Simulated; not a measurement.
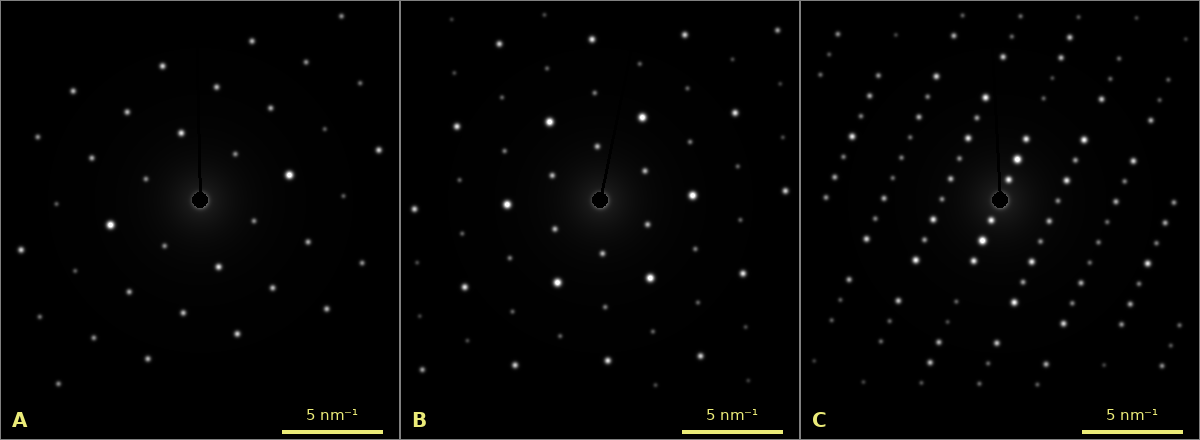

Simulated selected-area electron diffraction patterns (120 kV, kinematic approximation, thin crystal, B = 0.5 Å² for all atoms).

All three come from Cu2Te, space group P6/mmm (No. 191), a = 4.31 Å, c = 9.04 Å (hexagonal axes). Structure: the geometry relaxed with the program, DFT PBE, scalar-relativistic, plane waves, PAW.

Question: Assign the zone axes [001], [100], [211] to A, B and C.

Answer: A is [211]: centred rectangular net of 0 1 -1 at d = 3.45 Å and -1 1 1 at d = 3.45 Å, at 73.6°. B is [001]: hexagonal net of 1 -1 0 at d = 3.73 Å and 1 0 0 at d = 3.73 Å, at 60.0°. C is [100]: rectangular net of 0 0 1 at d = 9.04 Å and 0 1 0 at d = 3.73 Å, at 90.0°.

Cost: the PBE cell relaxation behind this (6 atoms in its input) needed 1.9 min (wall time) on one thread (processor not recorded). The program was a development build.
